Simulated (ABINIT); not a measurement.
# Run report: SiO₂, single-point calculation (part 1 of 2)

System: SiO₂ (P4₃2₁2, 12 atoms in the cell).
Method: Kohn-Sham DFT of a periodic cell, PBE, JTH PAW PBE v2.0, no spin polarisation (ABINIT 10.8.3).

The structure derives from a Materials Project entry.

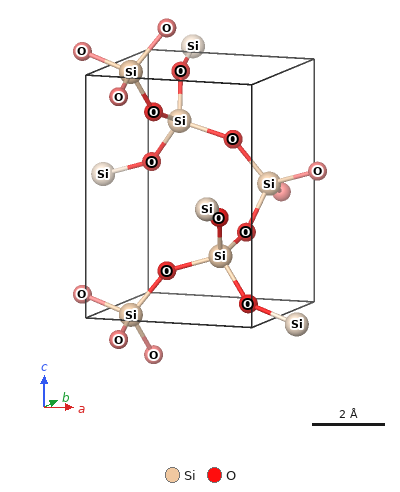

Fig. 1: The input geometry (ball-and-stick view of the cell of the calculation, seen slightly off an axis; neighbours outside the cell are drawn fainter).

Results in brief

| quantity | value |
| --- | --- |
| outcome | converged |
| space group (tolerance 0.01 Å) | P4₃2₁2 (96) |
| electrons treated | 64 |
| free energy | −3966.4656 eV |
| Fermi energy | 4.337 eV |
| gap on the k-point mesh | 5.72 eV |
| pressure | 2.99 GPa |
| largest force (length of the vector) | 0.145 eV/Å |
| hardware | 1 thread of Arm Neoverse V2, 24 GiB of memory available, shared host |

Input file
```
pp_dirpath "./"
pseudos "Si.GGA_PBE-JTH.xml, O.GGA_PBE-JTH.xml"

acell 3*1.0 Angstrom
rprim
     4.9755888200     0.0000000000     0.0000000000
     0.0000000000     4.9755888200     0.0000000000
     0.0000000000     0.0000000000     6.9008894400
ntypat 2
znucl 14 8
natom 12
typat 1 1 1 1 2 2 2 2 2 2 2 2
xred
     0.8032465600     0.8032465600     0.5000000000
     0.6967534400     0.3032465600     0.2500000000
     0.3032465600     0.6967534400     0.7500000000
     0.1967534400     0.1967534400     0.0000000000
     0.7617576300     0.1103870700     0.4320415600
     0.8896129300     0.2382423700     0.0679584400
     0.1103870700     0.7617576300     0.5679584400
     0.2617576300     0.3896129300     0.8179584400
     0.2382423700     0.8896129300     0.9320415600
     0.7382423700     0.6103870700     0.3179584400
     0.3896129300     0.2617576300     0.1820415600
     0.6103870700     0.7382423700     0.6820415600

ecut 23.0
pawecutdg 45.0
pawxcdev 0
pawovlp 30

kptopt 1
ngkpt 6 6 4
nshiftk 1
shiftk 0.0 0.0 0.0

ixc 11

nband 40
occopt 3
tsmear 0.05 eV

nstep 100
tolvrs 1.0e-9

iomode 3
prtwf 0
prtden 0
prteig 0
prtebands 0
```

Launched with:
```bash
abinit run.abi > log 2>&1
```

The program's output
```
.Version 10.8.3 of ABINIT
 Symmetries : space group P4_3 2_1 2 (# 96); Bravais tP (primitive tetrag.)
================================================================================
 Values of the parameters that define the memory need of the present run
     intxc =       0    ionmov =       0      iscf =      17    lmnmax =       8
     lnmax =       4     mgfft =      60  mpssoang =       2    mqgrid =    3938
     natom =      12  nloc_mem =       2    nspden =       1   nspinor =       1
    nsppol =       1      nsym =       8    n1xccc =       1    ntypat =       2
    occopt =       3   xclevel =       2
       mpw =        6096          nfft =      121500          nkpt =          30
 PAW method is used; the additional fine FFT grid is defined by:
   mgfftf=        80    nfftf =    288000
================================================================================
================================================================================

--------------------------------------------------------------------------------
------------- Echo of variables that govern the present computation ------------
--------------------------------------------------------------------------------
 -outvars: echo values of preprocessed input variables --------
            acell      1.8897261259E+00  1.8897261259E+00  1.8897261259E+00 Bohr
              amu      2.80855000E+01  1.59994000E+01
             ecut      2.30000000E+01 Hartree
              ixc          11
         kptrlatt        6    0    0      0    6    0      0    0    4
          kptrlen      5.21631643E+01
            natom          12
            nband          40
            ngfft          45      45      60
          ngfftdg          60      60      80
             nkpt          30
            nstep         100
             nsym           8
           ntypat           2
           occopt           3
        pawecutdg      4.50000000E+01 Hartree
          pawovlp      3.0000000000E+01
         pawxcdev           0
           prtden           0
        prtebands           0
           prteig           0
            prtwf           0
            rprim      4.9755888200E+00  0.0000000000E+00  0.0000000000E+00
                       0.0000000000E+00  4.9755888200E+00  0.0000000000E+00
                       0.0000000000E+00  0.0000000000E+00  6.9008894400E+00
          spgroup          96
           tolvrs      1.00000000E-09
           tsmear      1.83746611E-03 Hartree
            typat      1  1  1  1  2  2  2  2  2  2  2  2
           useylm           1
           xangst      3.9966246036E+00  3.9966246036E+00  3.4504447200E+00
                       3.4667586264E+00  1.5088301936E+00  1.7252223600E+00
                       1.5088301936E+00  3.4667586264E+00  5.1756670800E+00
                       9.7896421636E-01  9.7896421636E-01  0.0000000000E+00
                       3.7901927474E+00  5.4924067136E-01  2.9814710390E+00
                       4.4263481486E+00  1.1853960726E+00  4.6897368095E-01
                       5.4924067136E-01  3.7901927474E+00  3.9194184010E+00
                       1.3023983374E+00  1.9385537386E+00  5.6446407610E+00
                       1.1853960726E+00  4.4263481486E+00  6.4319157590E+00
                       3.6731904826E+00  3.0370350814E+00  2.1941960410E+00
                       1.9385537386E+00  1.3023983374E+00  1.2562486790E+00
                       3.0370350814E+00  3.6731904826E+00  4.7066933990E+00
            xcart      7.5525259289E+00  7.5525259289E+00  6.5203955334E+00
                       6.5512243484E+00  2.8512758365E+00  3.2601977667E+00
                       2.8512758365E+00  6.5512243484E+00  9.7805933001E+00
                       1.8499742560E+00  1.8499742560E+00  0.0000000000E+00
                       7.1624262569E+00  1.0379144461E+00  5.6341637161E+00
                       8.3645857388E+00  2.2400739280E+00  8.8623181726E-01
                       1.0379144461E+00  7.1624262569E+00  7.4066273506E+00
                       2.4611761645E+00  3.6633356464E+00  1.0666825117E+01
                       2.2400739280E+00  8.3645857388E+00  1.2154559250E+01
                       6.9413240204E+00  5.7391645386E+00  4.1464295840E+00
                       3.6633356464E+00  2.4611761645E+00  2.3739659494E+00
                       5.7391645386E+00  6.9413240204E+00  8.8943614828E+00
             xred      8.0324656000E-01  8.0324656000E-01  5.0000000000E-01
                       6.9675344000E-01  3.0324656000E-01  2.5000000000E-01
                       3.0324656000E-01  6.9675344000E-01  7.5000000000E-01
                       1.9675344000E-01  1.9675344000E-01  0.0000000000E+00
                       7.6175763000E-01  1.1038707000E-01  4.3204156000E-01
                       8.8961293000E-01  2.3824237000E-01  6.7958440000E-02
                       1.1038707000E-01  7.6175763000E-01  5.6795844000E-01
                       2.6175763000E-01  3.8961293000E-01  8.1795844000E-01
                       2.3824237000E-01  8.8961293000E-01  9.3204156000E-01
                       7.3824237000E-01  6.1038707000E-01  3.1795844000E-01
                       3.8961293000E-01  2.6175763000E-01  1.8204156000E-01
                       6.1038707000E-01  7.3824237000E-01  6.8204156000E-01
            znucl       14.00000    8.00000

================================================================================

 chkinp: Checking input parameters for consistency.

================================================================================
== DATASET  1 ==================================================================

--- !DatasetInfo
iteration_state: {dtset: 1, }
dimensions: {natom: 12, nkpt: 30, mband: 40, nsppol: 1, nspinor: 1, nspden: 1, mpw: 6096, }
cutoff_energies: {ecut:  23.0, pawecutdg:  45.0, }
electrons: {nelect:   6.40000000E+01, charge:   0.00000000E+00, occopt:   3.00000000E+00, tsmear:   1.83746611E-03, }
meta: {optdriver: 0, ionmov: 0, optcell: 0, iscf: 17, paral_kgb: 0, }
...

 Exchange-correlation functional for the present dataset will be:
  GGA: Perdew-Burke-Ernzerhof functional - ixc=11
  J.P.Perdew, K.Burke, M.Ernzerhof, PRL 77, 3865 (1996)

 Real(R)+Recip(G) space primitive vectors, cartesian coordinates (Bohr,Bohr^-1):
 R(1)=  9.4025002  0.0000000  0.0000000  G(1)=  0.1063547  0.0000000  0.0000000
 R(2)=  0.0000000  9.4025002  0.0000000  G(2)=  0.0000000  0.1063547  0.0000000
 R(3)=  0.0000000  0.0000000 13.0407911  G(3)=  0.0000000  0.0000000  0.0766825
 Unit cell volume ucvol=  1.1528973E+03 bohr^3
 Angles (23,13,12)=  9.00000000E+01  9.00000000E+01  9.00000000E+01 degrees

 Coarse grid specifications (used for wave-functions):

 getcut: wavevector=  0.0000  0.0000  0.0000  ngfft=  45  45  60
         ecut(hartree)=     23.000   => boxcut(ratio)=   2.13117

 Fine grid specifications (used for densities):

 getcut: wavevector=  0.0000  0.0000  0.0000  ngfft=  60  60  80
         ecut(hartree)=     45.000   => boxcut(ratio)=   2.03149

--- Pseudopotential description ------------------------------------------------
- pspini: atom type   1  psp file is ./Si.GGA_PBE-JTH.xml
 Pseudopotential format is: paw10
 basis_size (lnmax)=  4 (lmn_size=  8), orbitals=   0   0   1   1
 Spheres core radius: rc_sph= 1.90944987
 Shapefunction is BESSEL type: shapef(r,l)=aa(1,l)*jl(q(1,l)*r)+aa(2,l)*jl(q(2,l)*r)
 Radius for shape functions =  1.60149249
 Compensation charge density is not taken into account in XC energy/potential

- pspini: atom type   2  psp file is ./O.GGA_PBE-JTH.xml
 Pseudopotential format is: paw10
 basis_size (lnmax)=  4 (lmn_size=  8), orbitals=   0   0   1   1
 Spheres core radius: rc_sph= 1.41465230
 Shapefunction is SIN type: shapef(r)=[sin(pi*r/rshp)/(pi*r/rshp)]**2
 Radius for shape functions =  1.20231231
 Compensation charge density is not taken into account in XC energy/potential

   3.56251670E+03                                ecore*ucvol(ha*bohr**3)
--------------------------------------------------------------------------------

================================================================================

--- !BeginCycle
iteration_state: {dtset: 1, }
solver: {iscf: 17, nstep: 100, nline: 4, wfoptalg: 10, }
tolerances: {tolvrs: 1.00E-09, }
...

     iter   Etot(hartree)      deltaE(h)  residm     nres2
 ETOT  1  -146.13171722684    -1.461E+02 4.802E-02 1.617E+02
 ETOT  2  -145.82152538459     3.102E-01 9.903E-03 5.251E+01
 ETOT  3  -145.76234945497     5.918E-02 3.196E-03 3.478E+00
 ETOT  4  -145.76366725152    -1.318E-03 1.286E-03 6.324E-02
 ETOT  5  -145.76457473719    -9.075E-04 7.177E-04 1.255E-02
 ETOT  6  -145.76484162068    -2.669E-04 7.162E-04 1.681E-03
 ETOT  7  -145.76490439784    -6.278E-05 3.736E-04 2.392E-04
 ETOT  8  -145.76491822476    -1.383E-05 4.772E-04 7.648E-05
 ETOT  9  -145.76492076748    -2.543E-06 2.073E-04 2.398E-06
 ETOT 10  -145.76492166867    -9.012E-07 1.724E-04 2.156E-06
 ETOT 11  -145.76492197718    -3.085E-07 2.448E-04 1.438E-07
 ETOT 12  -145.76492208361    -1.064E-07 1.462E-04 6.728E-08
 ETOT 13  -145.76492212252    -3.891E-08 2.040E-04 7.146E-09
 ETOT 14  -145.76492213723    -1.471E-08 1.024E-04 2.890E-09
 ETOT 15  -145.76492214289    -5.657E-09 1.259E-04 2.813E-10

 At SCF step   15       nres2   =  2.81E-10 < tolvrs=  1.00E-09 =>converged.

 Cartesian components of stress tensor (hartree/bohr^3)
  sigma(1 1)= -1.00849622E-04  sigma(3 2)=  0.00000000E+00
  sigma(2 2)= -1.00849622E-04  sigma(3 1)=  0.00000000E+00
  sigma(3 3)= -1.03189552E-04  sigma(2 1)=  0.00000000E+00
```
